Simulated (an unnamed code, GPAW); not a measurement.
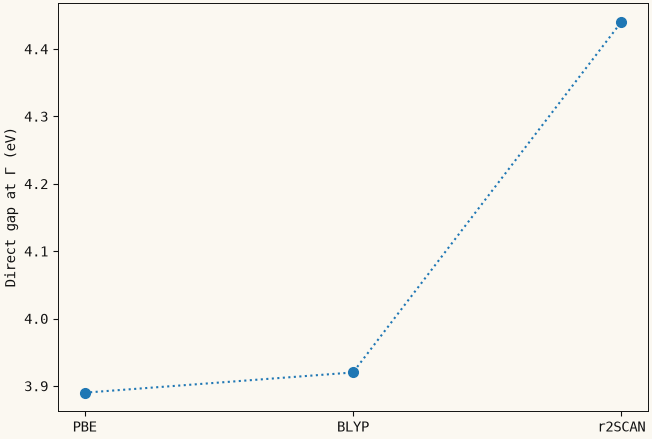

Direct gap at Γ, by several methods on one cell of fluorite-type ZrO2, space group Fm-3m (No. 225), 3 atoms in the primitive cell; cubic a = 5.090 Å. All runs are without spin-orbit coupling and carry no moments. The smallest gap is indirect or lies off these points.

How do the methods rank at Γ?

From low to high: PBE 3.89, BLYP 3.92, r2SCAN 4.44 eV. Too close to rank are PBE against BLYP (different programs, potentials and cutoffs).

| method | program | Γ (eV) |
| --- | --- | --- |
| PBE | GPAW | 3.89 |
| BLYP | unnamed code | 3.92 |
| r2SCAN | GPAW | 4.44 |

Settings. PBE: GPAW PAW data sets (gpaw-data 1.2.1), 9×9×9 k mesh, 800 eV cutoff, Gaussian smearing of 0.1 eV (GPAW 26.7.0). BLYP: BLYP with D3(BJ) dispersion, PseudoDojo standard, 9×9×9 k mesh, 1143 eV cutoff, Fermi-Dirac smearing of 0.1 eV (unnamed code). r2SCAN: GPAW PAW data sets (gpaw-data 1.2.1), 6×6×6 k mesh, 680 eV cutoff, Fermi-Dirac smearing of 0.01 eV (GPAW 26.7.0).

These are three of the 4 methods that were run on this cell. The runs come from different programs and meshes, which adds differences of its own. LDA, GGA and most meta-GGA functionals understate gaps. The usual form of ZrO2 is monoclinic (baddeleyite). BLYP: the potentials were made for another functional. r2SCAN: the k mesh is coarse. r2SCAN: the PAW data sets were made with another functional. Over all k points computed the smallest gap is 3.41 eV in PBE, 3.45 eV in BLYP and 3.89 eV in r2SCAN, and a mesh with an odd division can miss a smaller one.

Run times (inputs of 3 atoms), wall time, on Arm Neoverse V1 or Arm Neoverse V2: unnamed code, 23 s on 2 threads. Time covers all that its run computed. The hosts were shared, and the unnamed code was a development build.
